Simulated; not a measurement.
**NiTe2: densities and their changes**

Space group P-3m1; spin-polarised.

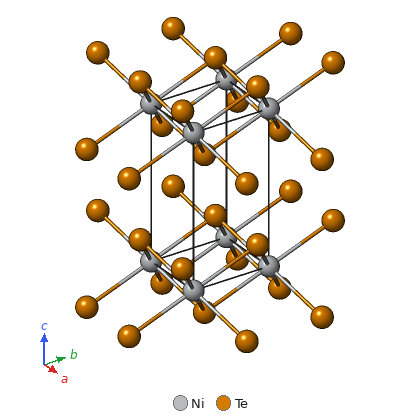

The conventional cell.

Input

```
crystal:
  lattice:
    - [3.861, 0.0, 0.0]
    - [-1.9305, 3.343724084, 0.0]
    - [0.0, 0.0, 5.297]
  atoms:
    - { symbol: Ni, position: [0.0, 0.0, 0.0], spin: 2.0 }
    - { symbol: Te, position: [0.3333333333, 0.6666666667, 0.25] }
    - { symbol: Te, position: [0.6666666667, 0.3333333333, 0.75] }
magnetization:
  spin_polarized: true
basis:
  ecutwfc: 420
  fft_grid_basis: typed
kpoints:
  mp_grid: { grid: [9, 9, 6] }
hamiltonian:
  xc: pbe
scf:
  occupations: { method: gaussian, width: 0.05 }
output:
  forces: true
  stress: true
  eigenvalues: true
  bader: true
  write_density: true
  volumetric_format: npy
  populations: true
  elf: true
```

Command:

```sh
dft run input.yaml --threads 2 --pin off --max-ram 4096MiB --backend cpu --events-out ev --progress --plain --runs-dir out
```

The picture shows the conventional cell (a = 3.86 Å, b = 3.86 Å, c = 5.30 Å, α = 90.00°, β = 90.00°, γ = 120.00°).

Computed with DFT PBE, scalar-relativistic, plane waves, PAW.

Core electrons are frozen (PAW), so the maps are meaningful between the atoms, not at the nuclei.

### 1. Bonding charge

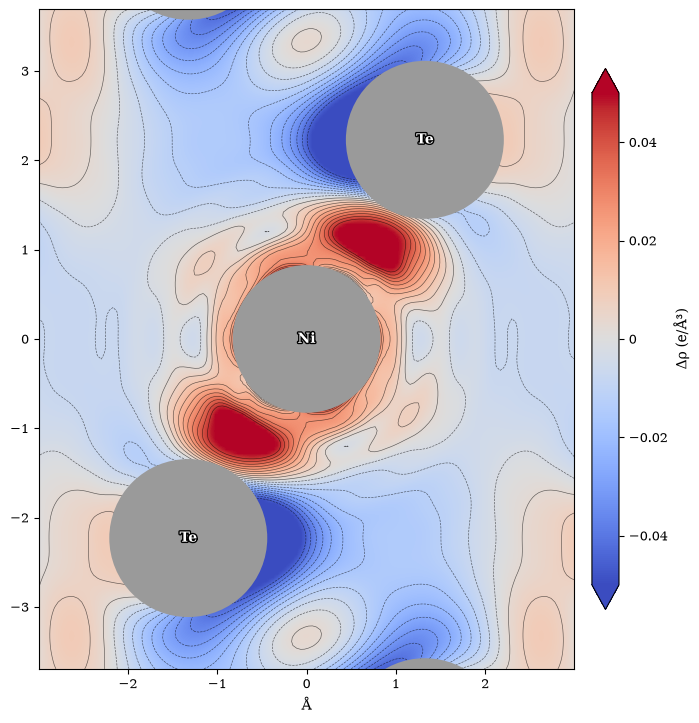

Density of the crystal less the sum of free-atom densities: a map on the (110) plane of the conventional cell, with grey discs over the atomic cores. Cores are masked to 0.8 Å (Ni) and 0.9 Å (Te).

Question: Read the map: where is density gained and where lost?

Answer: Ni–Te (2.59 Å): Δρ is +0.07 e/Å³ at the midpoint.
- Te–Te (3.46 Å): Δρ is about zero at the midpoint.
- Over the whole cell, outside the masked cores, the largest gain, 0.07 e/Å³, lies 1.3 Å from a tellurium nucleus and 1.3 Å from a nickel one, and the largest loss lies at the edge of the masked core of Te.
- In all about 0.18 e an atom is rearranged against the free atoms.
- Bader charges: Ni +0.01 and Te 0.00 e.

### 2. One group of states

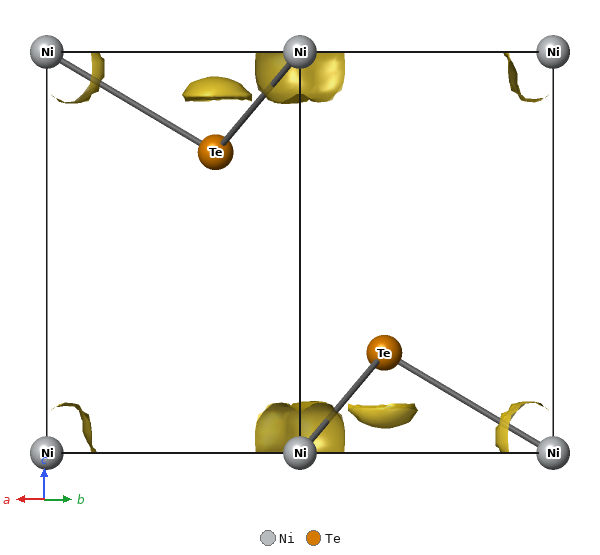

Density of the Kohn–Sham states from 0.0 to +1.2 eV about the Fermi level (the empty states just over the Fermi level), scaled to one electron a cell: yellow surface at 0.03 1/Å³, in the conventional cell seen along [110].

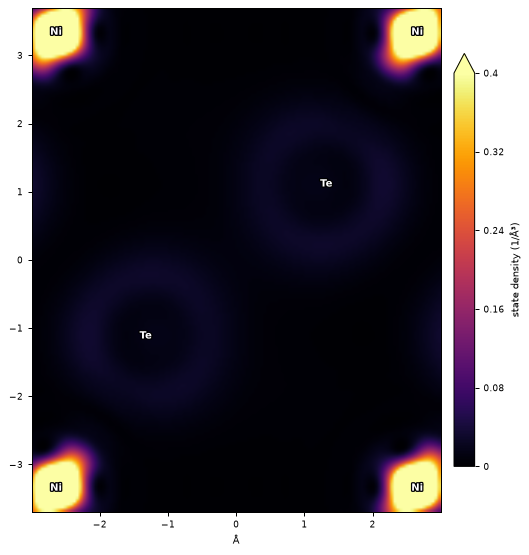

Second picture: a map on the (110) plane of the conventional cell.

Question: What is the character of these states?

Answer: Projected on a minimal set of atomic orbitals (Löwdin), they are Te 5p (70 %) and Ni 3d (30 %).
In space (atomic cells sized by Bader volumes) the density divides as Te about 65 % and Ni about 35 %.
Little of the density lies between the atoms' surroundings.

### 3. Change of volume

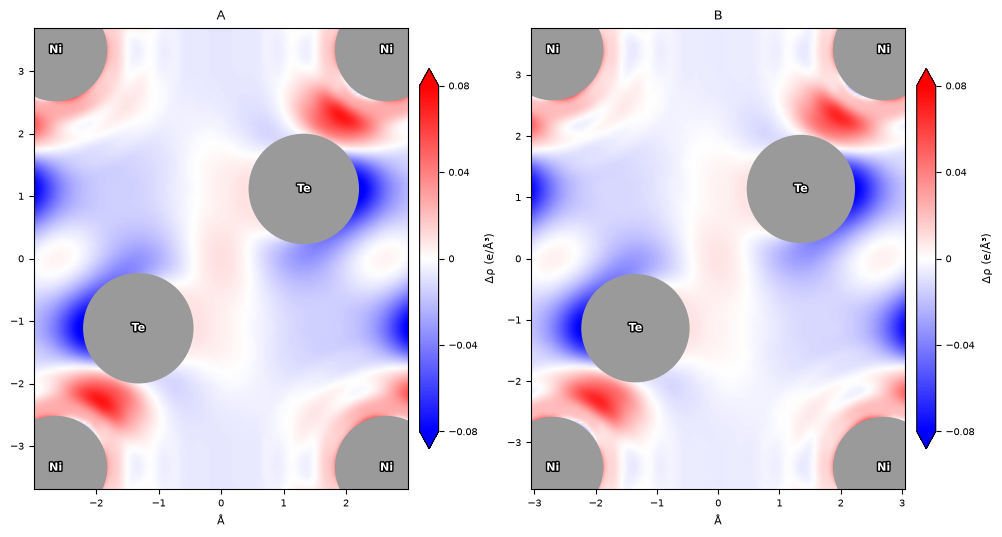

NiTe2: deformation density on the (110) plane of the conventional cell at two volumes, with the same fractional coordinates and one colour scale. Grey discs cover the cores. Panel B has 106 % of the volume of panel A.

Question: What changes between the database cell and the scaled one?

Answer: From A to B, Ni–Te goes from 2.59 to 2.64 Å, and Δρ at its midpoint from +0.073 to +0.069 e/Å³.
- From A to B, Te–Te goes from 3.46 to 3.53 Å, and Δρ at its midpoint stays at about zero.
- The pressure is 0.9 GPa in A and −3.2 GPa in B.
- Bader charges in A: Ni +0.01 and Te 0.00 e; in B: Ni +0.05 and Te −0.03 e.
- The rearranged charge is 0.18 e an atom in A and 0.17 e in B.
- The scaled cell isn't relaxed: forces reach 0.4 eV/Å.

### 4. Putting it together

The two pressures give a mean stiffness −ΔP/Δln V of about 71 GPa over this range, with the atoms held at their fractional positions.

Run times: 18 s (base cell), 15 s (state densities) and 18 s (scaled cell), on 2 threads of AMD EPYC 7B13 (Zen 3), on a shared host.
